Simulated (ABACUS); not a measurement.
**Single-point calculation at one volume of an equation of state, with input and output: ZrSe2 (part 3 of 3)**

The same run, continued: ZrSe2 (3 atoms in the cell); Kohn-Sham DFT of a periodic cell, PBE, spin-orbit coupling, PseudoDojo NC FR 0.4 PBE standard, no spin polarisation (ABACUS 3.10.1); cutoff 1360.57 eV, 5×5×3 k-mesh, fermi-dirac of 0.05 eV. The structure derives from an entry of the Crystallography Open Database. It belongs to a series of runs on one base structure; here: volume scaled by 0.98.

Geometry of the input (Å; fractional positions):
```
3.7725  0.0000  0.0000
-1.8863  3.2671  0.0000
0.0000  0.0000  6.1504
Zr 0.0000  0.0000  0.0000
Se 0.6667  0.3333  0.7500
Se 0.3333  0.6667  0.2500
```

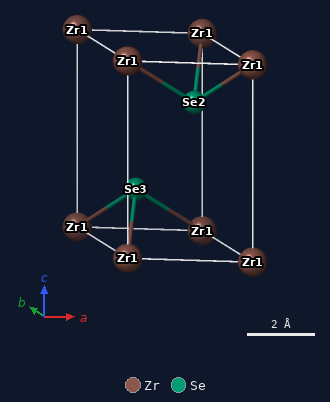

Figure 1. The input geometry (ball-and-stick view of the cell of the calculation, seen slightly off an axis; atoms are numbered from 1 in the order of the input).

Output, continued
```
 3/75 kpoint (Cartesian) = 0.10603 0.061217 0.0000 (2157 pws)
       1       -40.0537      0.0133333
       2       -40.0537      0.0133333
       3       -38.0530      0.0133333
       4       -38.0530      0.0133333
       5       -38.0527      0.0133333
       6       -38.0527      0.0133333
       7       -38.0527      0.0133333
       8       -38.0527      0.0133333
       9       -38.0511      0.0133333
      10       -38.0511      0.0133333
      11       -37.1622      0.0133333
      12       -37.1622      0.0133333
      13       -37.1618      0.0133333
      14       -37.1618      0.0133333
      15       -37.1617      0.0133333
      16       -37.1617      0.0133333
      17       -37.1601      0.0133333
      18       -37.1601      0.0133333
      19       -37.1537      0.0133333
      20       -37.1537      0.0133333
      21       -37.1536      0.0133333
      22       -37.1536      0.0133333
      23       -19.2857      0.0133333
      24       -19.2857      0.0133333
      25       -17.6029      0.0133333
      26       -17.6029      0.0133333
      27       -17.5111      0.0133333
      28       -17.5111      0.0133333
      29       -2.95655      0.0133333
      30       -2.95655      0.0133333
      31       -2.64495      0.0133333
      32       -2.64495      0.0133333
      33        5.00528      0.0133333
      34        5.00528      0.0133333
      35        6.17709      0.0133333
      36        6.17709      0.0133333
      37        6.50498      0.0133333
      38        6.50498      0.0133333
      39        6.86295      0.0133333
      40        6.86295      0.0133333
      41        7.59665      0.0133333
      42        7.59665      0.0133333
      43        8.06452      0.0133333
      44        8.06452      0.0133333
      45        10.0255    1.08681e-05
      46        10.0255    1.08681e-05
      47        11.8765    9.09402e-22
      48        11.8765    9.09402e-22
      49        12.2642    3.90258e-25
      50        12.2642    3.90258e-25
      51        14.2710    1.44680e-42
      52        14.2710    1.44680e-42
      53        14.4691    2.75199e-44
      54        14.4691    2.75199e-44

 4/75 kpoint (Cartesian) = 0.15905 0.091825 0.0000 (2163 pws)
       1       -40.0537      0.0133333
       2       -40.0537      0.0133333
       3       -38.0530      0.0133333
       4       -38.0530      0.0133333
       5       -38.0527      0.0133333
       6       -38.0527      0.0133333
       7       -38.0527      0.0133333
       8       -38.0527      0.0133333
       9       -38.0511      0.0133333
      10       -38.0511      0.0133333
      11       -37.1622      0.0133333
      12       -37.1622      0.0133333
      13       -37.1618      0.0133333
      14       -37.1618      0.0133333
      15       -37.1617      0.0133333
      16       -37.1617      0.0133333
      17       -37.1601      0.0133333
      18       -37.1601      0.0133333
      19       -37.1537      0.0133333
      20       -37.1537      0.0133333
      21       -37.1536      0.0133333
      22       -37.1536      0.0133333
      23       -19.2857      0.0133333
      24       -19.2857      0.0133333
      25       -17.6029      0.0133333
      26       -17.6029      0.0133333
      27       -17.5111      0.0133333
      28       -17.5111      0.0133333
      29       -2.95655      0.0133333
      30       -2.95655      0.0133333
      31       -2.64495      0.0133333
      32       -2.64495      0.0133333
      33        5.00528      0.0133333
      34        5.00528      0.0133333
      35        6.17709      0.0133333
      36        6.17709      0.0133333
      37        6.50498      0.0133333
      38        6.50498      0.0133333
      39        6.86295      0.0133333
      40        6.86295      0.0133333
      41        7.59665      0.0133333
      42        7.59665      0.0133333
      43        8.06452      0.0133333
      44        8.06452      0.0133333
      45        10.0255    1.08681e-05
      46        10.0255    1.08681e-05
      47        11.8765    9.09402e-22
      48        11.8765    9.09402e-22
      49        12.2642    3.90258e-25
      50        12.2642    3.90258e-25
      51        14.2710    1.44680e-42
      52        14.2710    1.44680e-42
      53        14.4691    2.75199e-44
      54        14.4691    2.75199e-44

 5/75 kpoint (Cartesian) = 0.21206 0.12243 0.0000 (2148 pws)
       1       -40.0595      0.0133333
       2       -40.0595      0.0133333
       3       -38.0530      0.0133333
       4       -38.0530      0.0133333
       5       -38.0528      0.0133333
       6       -38.0528      0.0133333
       7       -38.0528      0.0133333
       8       -38.0528      0.0133333
       9       -38.0522      0.0133333
      10       -38.0522      0.0133333
      11       -37.1621      0.0133333
      12       -37.1621      0.0133333
      13       -37.1620      0.0133333
      14       -37.1620      0.0133333
      15       -37.1618      0.0133333
      16       -37.1618      0.0133333
      17       -37.1611      0.0133333
      18       -37.1611      0.0133333
      19       -37.1540      0.0133333
      20       -37.1540      0.0133333
      21       -37.1538      0.0133333
      22       -37.1538      0.0133333
      23       -19.2524      0.0133333
      24       -19.2524      0.0133333
      25       -17.5489      0.0133333
      26       -17.5489      0.0133333
      27       -17.4882      0.0133333
      28       -17.4882      0.0133333
      29       -3.55561      0.0133333
      30       -3.55561      0.0133333
      31       -2.63548      0.0133333
      32       -2.63548      0.0133333
      33        5.16498      0.0133333
      34        5.16498      0.0133333
      35        6.20470      0.0133333
      36        6.20470      0.0133333
      37        6.78317      0.0133333
      38        6.78317      0.0133333
      39        7.21320      0.0133333
      40        7.21320      0.0133333
      41        8.45479      0.0133333
      42        8.45479      0.0133333
      43        9.13221      0.0133330
      44        9.13221      0.0133330
      45        10.3865    7.94829e-09
      46        10.3865    7.94829e-09
      47        11.3606    2.75186e-17
      48        11.3606    2.75186e-17
      49        11.5463    6.71085e-19
      50        11.5463    6.71085e-19
      51        13.5074    6.20049e-36
      52        13.5074    6.20049e-36
      53        13.8634    5.01822e-39
      54        13.8634    5.01822e-39

 6/75 kpoint (Cartesian) = 0.0000 0.061217 0.0000 (2153 pws)
       1       -40.0595      0.0133333
       2       -40.0595      0.0133333
       3       -38.0530      0.0133333
       4       -38.0530      0.0133333
       5       -38.0528      0.0133333
       6       -38.0528      0.0133333
       7       -38.0528      0.0133333
       8       -38.0528      0.0133333
       9       -38.0522      0.0133333
      10       -38.0522      0.0133333
      11       -37.1621      0.0133333
      12       -37.1621      0.0133333
      13       -37.1620      0.0133333
      14       -37.1620      0.0133333
      15       -37.1618      0.0133333
      16       -37.1618      0.0133333
      17       -37.1611      0.0133333
      18       -37.1611      0.0133333
      19       -37.1540      0.0133333
      20       -37.1540      0.0133333
      21       -37.1538      0.0133333
      22       -37.1538      0.0133333
      23       -19.2524      0.0133333
      24       -19.2524      0.0133333
      25       -17.5489      0.0133333
      26       -17.5489      0.0133333
      27       -17.4882      0.0133333
      28       -17.4882      0.0133333
      29       -3.55561      0.0133333
      30       -3.55561      0.0133333
      31       -2.63548      0.0133333
      32       -2.63548      0.0133333
      33        5.16498      0.0133333
      34        5.16498      0.0133333
      35        6.20470      0.0133333
      36        6.20470      0.0133333
      37        6.78317      0.0133333
      38        6.78317      0.0133333
      39        7.21320      0.0133333
      40        7.21320      0.0133333
      41        8.45479      0.0133333
      42        8.45479      0.0133333
      43        9.13221      0.0133330
      44        9.13221      0.0133330
      45        10.3865    7.94829e-09
      46        10.3865    7.94829e-09
      47        11.3606    2.75186e-17
      48        11.3606    2.75186e-17
      49        11.5463    6.71085e-19
      50        11.5463    6.71085e-19
      51        13.5074    6.20049e-36
      52        13.5074    6.20049e-36
      53        13.8634    5.01822e-39
      54        13.8634    5.01822e-39

[... levels at 69 further k points ...]

-------------------------------------------------------------------------------------------
       Total Magnetism (uB)                    x                    y                    z
-------------------------------------------------------------------------------------------
                        Zr1         0.0000000000         0.0000000000         0.0000000000
                        Se1         0.0000000000         0.0000000000         0.0000000000
                        Se2         0.0000000000         0.0000000000         0.0000000000
-------------------------------------------------------------------------------------------

-------------------------------------------------------------------------------------------
       Total Magnetism (uB)       Magnitude (uB)       Polar (degree)     Azimuth (degree)
-------------------------------------------------------------------------------------------
                        Zr1         0.0000000000                 -nan         0.0000000000
                        Se1         0.0000000000                 -nan         0.0000000000
                        Se2         0.0000000000                 -nan         0.0000000000
-------------------------------------------------------------------------------------------

 correction force for each atom along direction 1 is -1.93656e-14
 correction force for each atom along direction 2 is 4.10269e-15
 correction force for each atom along direction 3 is -5.48601e-14
------------------------------------------------------------------------------------------
 TOTAL-FORCE (eV/Angstrom)
------------------------------------------------------------------------------------------
                       Zr1         0.0000000000         0.0000000000         0.0000000000
                       Se1         0.0000000000         0.0000000000        -0.6281309966
                       Se2         0.0000000000         0.0000000000         0.6281309966
------------------------------------------------------------------------------------------

----------------------------------------------------------------
 TOTAL-STRESS (KBAR)
----------------------------------------------------------------
        42.0366006054        -0.0000017519         0.0000005557
        -0.0000017519        42.0366039133         0.0000003374
         0.0000005557         0.0000003374        52.7741163652
----------------------------------------------------------------
 TOTAL-PRESSURE: 45.615774 KBAR

 --------------------------------------------
 !FINAL_ETOT_IS -7977.8991959280265291 eV
 --------------------------------------------
```

Standard output
```
ABACUS v3.10.1

               Atomic-orbital Based Ab-initio Computation at UStc

%%%%%%%%%%%%%%%%%%%%%%%%%%%%%%%%%%%%%%%%%%%%%%%%%%%%%%%%%%%%%%%%%%%%%%%%%%%%%%%%%%%%%%%%%%%%%%%%%%%%%%%%%
 Warning: the number of valence electrons in pseudopotential > 4 for Zr: [Kr] 4d2 5s2
 Warning: the number of valence electrons in pseudopotential > 6 for Se: [Ar] 3d10 4s2 4p4
 Pseudopotentials with additional electrons can yield (more) accurate outcomes, but may be less efficient.
 If you're confident that your chosen pseudopotential is appropriate, you can safely ignore this warning.
%%%%%%%%%%%%%%%%%%%%%%%%%%%%%%%%%%%%%%%%%%%%%%%%%%%%%%%%%%%%%%%%%%%%%%%%%%%%%%%%%%%%%%%%%%%%%%%%%%%%%%%%%

 UNIFORM GRID DIM        : 45 * 45 * 75
 UNIFORM GRID DIM(BIG)   : 9 * 9 * 15
 ---------------------------------------------------------
 Self-consistent calculations for electrons
 ---------------------------------------------------------
 SPIN    KPOINTS         PROCESSORS  THREADS     NBASE
 4       75              4           4           124
 ---------------------------------------------------------
 Use Systematically Improvable Atomic bases
 ---------------------------------------------------------
 ELEMENT ORBITALS        NBASE       NATOM       XC
 Zr      3s2p2d1f-8au    26          1
 Se      2s2p2d-7au      18          2
 ---------------------------------------------------------
 Initial plane wave basis and FFT box
 ---------------------------------------------------------
 -------------------------------------------
 SELF-CONSISTENT :
 -------------------------------------------
 START CHARGE      : atomic
 ITER     TMAGX      TMAGY      TMAGZ       AMAG        ETOT/eV          EDIFF/eV         DRHO
 GV1     -1.99e-16  -1.07e-16  -1.86e-15   3.21e-15  -7.97777417e+03   0.00000000e+00   4.4375e-02
 GV2     -2.05e-16   1.56e-17  -1.41e-15   3.91e-15  -7.97787464e+03  -1.00468616e-01   2.0835e-02
 GV3     -1.44e-16  -3.88e-16   1.91e-15   3.74e-15  -7.97789450e+03  -1.98592339e-02   1.0096e-02
 GV4     -5.37e-16   2.84e-16  -4.72e-16   2.42e-15  -7.97789816e+03  -3.66228454e-03   2.4358e-03
 GV5     -1.01e-16   5.20e-17   5.51e-17   2.89e-15  -7.97789912e+03  -9.60351780e-04   5.7796e-04
 GV6     -6.53e-17   3.78e-16   5.61e-16   3.77e-15  -7.97789917e+03  -5.24789672e-05   2.9168e-04
 GV7      1.54e-16  -2.81e-16   1.63e-15   3.76e-15  -7.97789920e+03  -2.48759630e-05   4.2370e-05
 GV8      9.92e-17  -9.66e-17  -6.98e-16   3.16e-15  -7.97789920e+03  -2.19954911e-07   5.6648e-06
 GV9     -3.22e-16   8.52e-16  -1.12e-15   3.25e-15  -7.97789920e+03  -9.71383354e-09   2.2698e-06
 GV10    -2.35e-16   1.11e-17  -8.82e-16   3.60e-15  -7.97789920e+03  -1.76333921e-10   4.3935e-07
 GV11    -4.03e-16  -1.23e-16  -3.06e-16   3.96e-15  -7.97789920e+03   7.53286136e-10   5.4029e-08
----------------------------------------------------------------
 TOTAL-STRESS (KBAR)
----------------------------------------------------------------
        42.0366006054        -0.0000017519         0.0000005557
        -0.0000017519        42.0366039133         0.0000003374
         0.0000005557         0.0000003374        52.7741163652
----------------------------------------------------------------
 TOTAL-PRESSURE: 45.615774 KBAR
```

Key numbers

| quantity | value |
| --- | --- |
| outcome | converged |
| space group (tolerance 0.01 Å) | P-3m1 (164) |
| electrons treated | 44 |
| free energy | −7977.8992 eV |
| Fermi energy | 9.670 eV |
| gap on the k-point mesh | 0.29 eV |
| pressure | 4.56 GPa |
| largest force (length of the vector) | 0.628 eV/Å |
| hardware | 4 threads of Intel Xeon (Granite Rapids), 16 GiB of memory available, shared host |

Notes

Points of doubt noted for this run: home made orbitals.
